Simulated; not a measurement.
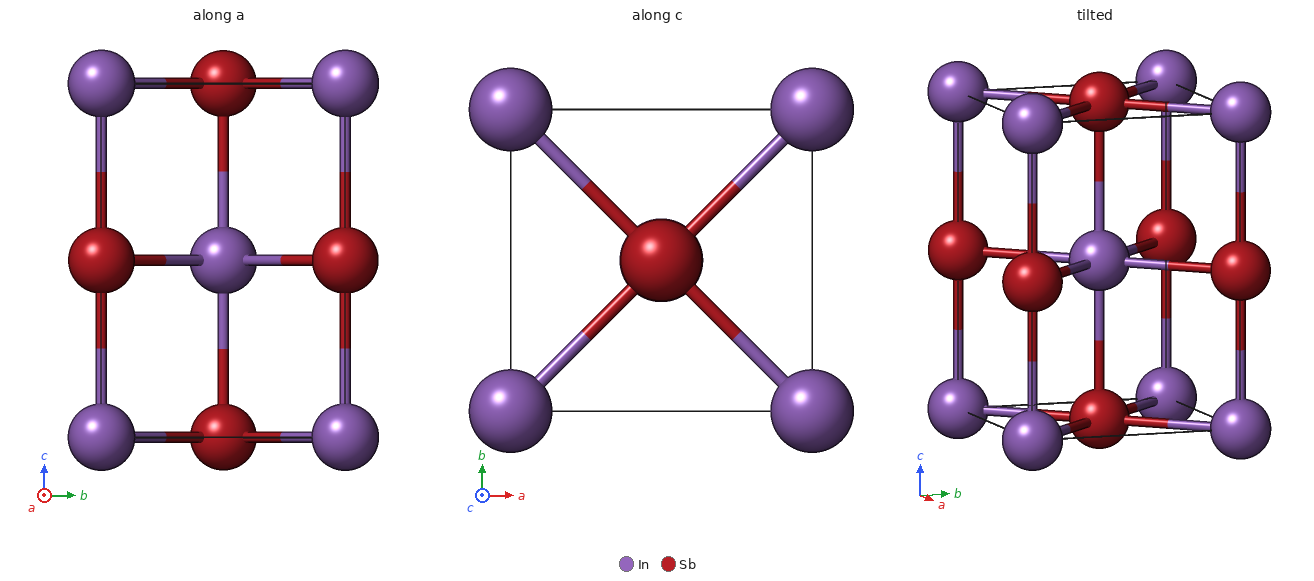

This ball-and-stick model is shown along the a axis, along the c axis and slightly off an axis. The edges of the conventional unit cell are marked. Cell: a = 4.238 Å, b = 4.238 Å, c = 6.147 Å, α = 90.00°, β = 90.00°, γ = 90.00°.

What can be read from this drawing?

This is InSb. The lattice is body-centred tetragonal and the space group I4/mmm (No. 139). Counting shared atoms by their share gives 2 In, 2 Sb, or 4 atoms. Each In atom has six Sb in an octahedral arrangement at about 3.0 to 3.1 Å around it. The Sb atoms are each bonded to six In in an octahedral arrangement at about 3.0 to 3.1 Å. The bonds build a three-dimensional framework.

The initial geometry was a structure listed in the Materials Project. The cell was then strained or its atoms displaced on purpose. The program was used for an electronic-structure calculation on it.

Run time: the PBEsol single point behind this (2 atoms in its input) took 14 s (wall time) on one thread of Intel Xeon Platinum 8259CL (Skylake/Cascade Lake), with a peak memory of 0.55 GiB. The host was shared, and the program was a development build.
